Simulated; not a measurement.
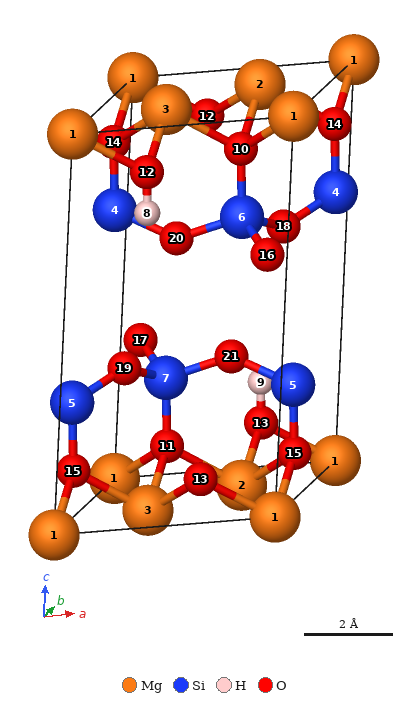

**Figure 1.** The structure as given in the input (ball-and-stick view of the reduced cell, seen slightly off an axis; atoms are numbered from 1 in the order of the input). An atom can appear more than once, as a periodic image.

Band-structure calculation, with input and output: Mg3Si4H2O12 (part 1 of 2)

- system: Mg3Si4H2O12 (21 atoms in the cell)
- method: DFT LDA, scalar-relativistic, plane waves, PAW, no spin polarisation

The structure derives from an entry of the Crystallography Open Database. Figures and captions count atoms from 1; the log counts them from 0 in places.

### Output
```
scf.n_extra_bands = 52 over 60 filled bands (N_el = 120.0): the run solves 112 bands
Engine: dft, aarch64-unknown-linux-gnu
Pseudopotentials: kind: paw
Pseudopotential: Mg, paw, valence charge 10, recommended cutoff 420 eV (normal), Mg.paw
Pseudopotential: Si, paw, valence charge 4, recommended cutoff 420 eV (normal), Si.paw
Pseudopotential: H, paw, valence charge 1, recommended cutoff 420 eV (normal), H.paw
Pseudopotential: O, paw, valence charge 6, recommended cutoff 420 eV (normal), O.paw
Functional definition: SPW92
  exchange = slater_x
  correlation = pw_c
Crystal: 21 atoms, lattice volume = 217.353 Å³
Basis set: ecut = 420 eV, 4261 PW (Γ)
Bands: 112, of which v1, the nominal top of the filled ones, is band 60 counted from 1 (59 counted from 0)
Symmetry: 2 space group operations
Space group: P-1 (ITA 2), of the structure as read, at distance tolerance 6.0e-5 Å
k-points: 76 of 144
Non-local potential: Mg, projectors of the file, l = 0: 3, l = 1: 2, l = 2: 1
Non-local potential: Si, projectors of the file, l = 0: 2, l = 1: 2, l = 2: 2
Non-local potential: H, projectors of the file, l = 0: 2, l = 1: 1
Non-local potential: O, projectors of the file, l = 0: 2, l = 1: 2, l = 2: 1
PAW form: soft (Blöchl's): semilocal exchange-correlation on the pseudo side does not see the compensation charge
PAW frozen core: Mg, regenerated for the run's functional, and the local potential with it (the file was generated under x = pbe(κ = 0.804, μ = 0.2195149727645171), c = pbe(β = 0.06672455060314922))
PAW frozen core: Si, regenerated for the run's functional, and the local potential with it (the file was generated under x = pbe(κ = 0.804, μ = 0.2195149727645171), c = pbe(β = 0.06672455060314922))
PAW frozen core: O, regenerated for the run's functional, and the local potential with it (the file was generated under x = pbe(κ = 0.804, μ = 0.2195149727645171), c = pbe(β = 0.06672455060314922))
PAW one-centre angular grid: Mg, 110 points (default); XC on 64 Gauss nodes
PAW one-centre angular grid: Si, 110 points (default); XC on 64 Gauss nodes
PAW one-centre angular grid: H, 110 points (default); XC on 64 Gauss nodes
PAW one-centre angular grid: O, 110 points (default); XC on 64 Gauss nodes
Initial density: superposition of atomic densities (neutral atoms: chi_scale 0, normalization atom), corrected by the library's trained network
Initial wavefunctions: pseudopotential atomic-orbital guess
Functional: x = slater, c = lda
SCF iter   1: F=—  HF=-14859.797809 eV  |F-HF|=—  |Δ(HF+E_count)|=         —  Δρ=1.52e-2  dr2=4.59e-1  ethr=1.77e-3  ⟨swp⟩=6.0  Hψ=40505  notcnv=0  defer=1553
preconditioner: auto → Resta (q_TF=auto, 2.471 Å⁻¹)  ε∞=2.5  [insulator: Δε(μ)=5.240 eV  Ē_g=20.289 eV  σ=0.020 eV  W_gap=1.00  n_scr=54 (ndim 8)  ℏωp=24.7 eV  f_vac=0.086  D(μ)=0.00/eV (n_scr^D=0)  ε∞_Penn≈2.5]
SCF iter   2: F=—  HF=-14859.650968 eV  |F-HF|=—  |Δ(HF+E_count)|=   1.47e-1  Δρ=4.46e-3  dr2=2.28e-2  ethr=3.82e-4  ⟨swp⟩=2.8  Hψ=13330  notcnv=0  defer=3588
SCF iter   3: F=—  HF=-14859.642816 eV  |F-HF|=—  |Δ(HF+E_count)|=   8.15e-3  Δρ=1.78e-3  dr2=5.47e-3  ethr=1.90e-5  ⟨swp⟩=2.0  Hψ=7807  notcnv=0  defer=3588
SCF iter   4: F=—  HF=-14859.641039 eV  |F-HF|=—  |Δ(HF+E_count)|=   1.78e-3  Δρ=3.68e-4  dr2=2.06e-4  ethr=4.56e-6  ⟨swp⟩=2.1  Hψ=7955  notcnv=0  defer=3588
SCF iter   5: F=—  HF=-14859.641017 eV  |F-HF|=—  |Δ(HF+E_count)|=   2.19e-5  Δρ=1.90e-4  dr2=5.76e-5  ethr=1.71e-7  ⟨swp⟩=2.0  Hψ=8572  notcnv=0  defer=3588
SCF iter   6: F=—  HF=-14859.641297 eV  |F-HF|=—  |Δ(HF+E_count)|=   2.80e-4  Δρ=3.77e-5  dr2=2.35e-6  ethr=4.80e-8  ⟨swp⟩=2.0  Hψ=8756  notcnv=0  defer=3588
SCF iter   7: F=—  HF=-14859.641297 eV  |F-HF|=—  |Δ(HF+E_count)|=   5.96e-7  Δρ=1.12e-5  dr2=2.23e-7  ethr=1.96e-9  ⟨swp⟩=2.0  Hψ=8143  notcnv=0  defer=3588
SCF iter   8: F=-14859.641297 eV  HF=-14859.641297 eV  |F-HF|=4.92e-8  |Δ(HF+E_count)|=   4.41e-8  Δρ=6.37e-6  dr2=7.24e-8  ethr=8.33e-11  ⟨swp⟩=19.2  Hψ=74513  notcnv=0
SCF 1 converged in 8 iterations: F = -14859.641297 eV  dr2 = 7.24e-8
  greatest PAW one-centre occupation: 1.000 electrons in one spin orbital (limit 2), on the Mg atom at site 0 (counted from 0), in its partial waves of l = 1
```

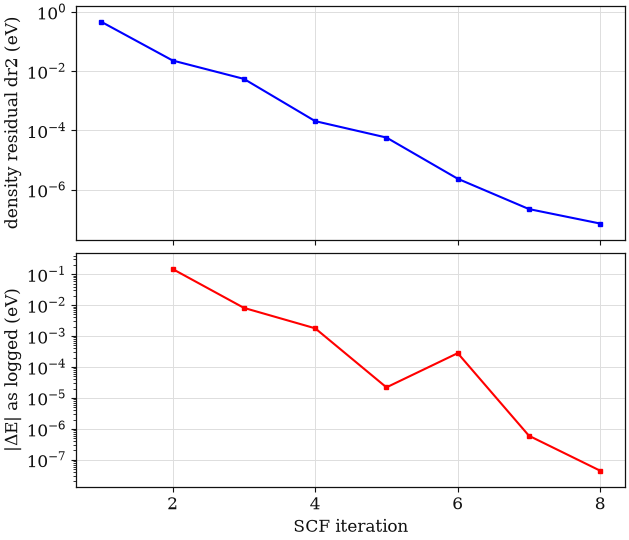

**Figure 2.** Convergence of the self-consistent field: density residual dr2 and size of the energy change against the SCF iteration. The residual falls at every step.

```
NSCF: frozen V_eff on 74 k-points
NSCF: frozen V_eff on 244 k-points
SCF converged after 8 iterations
Free energy (F): -14859.641297 eV
Harris-Foulkes:  -14859.641297 eV  (|F-HF|=4.92e-8)
Internal energy: -14859.641297 eV  (E = F + TS)
E sigma→0 (E₀):  -14859.641297 eV
Fermi energy:    6.465333 eV
--- Per-component energies (eV) ---
  E_band       = -1270.765755
  E_kinetic    = 2573.151366
  E_local      = -12338.454036  (includes V_loc(G=0)·N_el)
  E_nonlocal   = 992.981577
  E_hartree    = 4755.505178
  E_xc         = -1205.736103
  E_vxc        = -1459.432214  (∫ρ·V_xc dr)
  E_paw        = -4535.198883  (= ΣΔE_a)
  E_vpaw       = -550.054660  (= ΣTr[D̂ρ^β])
  E_aug_tail   = 0.029094  (compensation charges beyond the density's cutoff)
  E_ewald      = -5103.871309
  E_core_change = 1.951819  (= ΣΔE_core)
  E_smearing   = -0.000000  (= −TS)
  E_closure    = -0.000000  (closes the sum)
  Σ components = -14859.641297   (vs F -14859.641297, Δ=0.00e0)
--- Forces (eV/Å), atoms counted from 1 ---
  atom   1  Mg     0.00000000     0.00000000     0.00000000
  atom   2  Mg    -0.00018487     0.00012960     0.00014343
  atom   3  Mg     0.00018487    -0.00012960    -0.00014343
  atom   4  Si    -0.00005026    -0.00044252    -0.00100053
  atom   5  Si     0.00005026     0.00044252     0.00100053
  atom   6  Si    -0.00001257    -0.00000215    -0.00050393
  atom   7  Si     0.00001257     0.00000215     0.00050393
  atom   8  H     -0.00000626    -0.00001784     0.00013486
  atom   9  H      0.00000626     0.00001784    -0.00013486
  atom  10  O      0.00017271     0.00013787     0.00082647
  atom  11  O     -0.00017271    -0.00013787    -0.00082647
  atom  12  O      0.00036824     0.00004400    -0.00070706
  atom  13  O     -0.00036824    -0.00004400     0.00070706
  atom  14  O      0.00008498     0.00041230     0.00079121
  atom  15  O     -0.00008498    -0.00041230    -0.00079121
  atom  16  O      0.00006630     0.00040198     0.00000164
  atom  17  O     -0.00006630    -0.00040198    -0.00000164
  atom  18  O      0.00006929    -0.00008354     0.00021102
  atom  19  O     -0.00006929     0.00008354    -0.00021102
  atom  20  O     -0.00009323     0.00006079     0.00006036
  atom  21  O      0.00009323    -0.00006079    -0.00006036
  max |Σ_I F_I| component: 0.00e0 eV/Å
--- Stress (GPa, compression-positive) ---
       -0.001304      -0.000368       0.017781
       -0.000368      -0.001209       0.008862
        0.017781       0.008862      -0.007669
  P = ⅓ Tr σ = -0.0034 GPa (-0.034 kbar)
--- Band table (eV; the first three rows and the last of 76) ---
  k-point 0: bands = ["-66.8243", "-66.8169", "-66.8142", "-34.2893", "-34.2841", "-34.2811", "-34.2776", "-34.2649", "-34.2598", "-34.2516", "-34.2374", "-34.2343", "-15.2885", "-15.0877", "-13.4153", "-13.3571", "-13.3523", "-13.3420", "-13.3016", "-12.8512", "-12.6285", "-12.6271", "-12.6132", "-12.4709", "-5.0594", "-5.0166", "-2.2638", "-1.5640", "-1.5110", "-1.4713", "-1.4530", "-0.9310", "-0.8171", "-0.2115", "0.0192", "0.0341", "0.4126", "0.5030", "0.8409", "0.8559", "1.0460", "1.5082", "1.5203", "1.6051", "1.6218", "2.2034", "2.2072", "2.2547", "2.3841", "2.8064", "2.8404", "2.9742", "3.1408", "3.2595", "3.3018", "3.3241", "3.5959", "3.6096", "3.7973", "3.8193", "9.1114", "10.6516", "12.2914", "12.2938", "12.7021", "12.9867", "13.0749", "13.2139", "13.6312", "13.6439", "13.8651", "14.0218", "14.2377", "14.2744", "14.5307", "14.5479", "15.9843", "16.5175", "16.6911", "16.7365", "17.0002", "17.1120", "17.2249", "17.6853", "17.8069", "17.9188", "18.0268", "18.1101", "18.1391", "18.2827", "18.3612", "18.5002", "18.6535", "19.1525", "19.8355", "20.5903", "20.7372", "21.1644", "21.3219", "21.4248", "21.8211", "21.9227", "22.0386", "22.3837", "22.4929", "22.9395", "23.2067", "23.3658", "23.8672", "24.1242", "24.2231", "24.2884"]
  k-point 1: bands = ["-66.8243", "-66.8169", "-66.8142", "-34.2893", "-34.2841", "-34.2811", "-34.2776", "-34.2649", "-34.2598", "-34.2516", "-34.2374", "-34.2343", "-15.2691", "-15.1127", "-13.4002", "-13.3571", "-13.3527", "-13.3420", "-13.3005", "-12.8542", "-12.6284", "-12.6272", "-12.6067", "-12.4855", "-5.0590", "-5.0161", "-2.2129", "-1.5627", "-1.5149", "-1.4713", "-1.4504", "-0.9374", "-0.8073", "-0.4406", "-0.0076", "0.0218", "0.4078", "0.5173", "0.8218", "0.9534", "1.2988", "1.5072", "1.5732", "1.6347", "1.6644", "2.1164", "2.2182", "2.2517", "2.3615", "2.6720", "2.8397", "2.9101", "3.1147", "3.2926", "3.3028", "3.3369", "3.5974", "3.6128", "3.7948", "3.8190", "9.3108", "10.3746", "12.3042", "12.3179", "12.8299", "13.0405", "13.0805", "13.3077", "13.5689", "13.5975", "13.8122", "13.9687", "14.1448", "14.3190", "14.4706", "14.6784", "15.9550", "16.5167", "16.6607", "16.7739", "16.9503", "17.0787", "17.1803", "17.6566", "17.8236", "17.8637", "17.9664", "18.0752", "18.2230", "18.3357", "18.4411", "18.6502", "18.7509", "19.2062", "19.7612", "20.5559", "20.7454", "21.0866", "21.3188", "21.4312", "21.6022", "21.9041", "22.0945", "22.2909", "22.4533", "22.9506", "23.1532", "23.7455", "23.8691", "24.0258", "24.1974", "24.3357"]
```

The LDA single point behind this (21 atoms in its input) took 66 s (wall time) on 8 threads of Arm Neoverse V2, with a peak memory of 3.6 GiB. Command: `dft run input.yaml --threads 8 --pin off --max-ram 22528MiB --backend cpu --events-out ev --progress --plain --runs-dir out`. The host was shared with other jobs. The program was a development build.
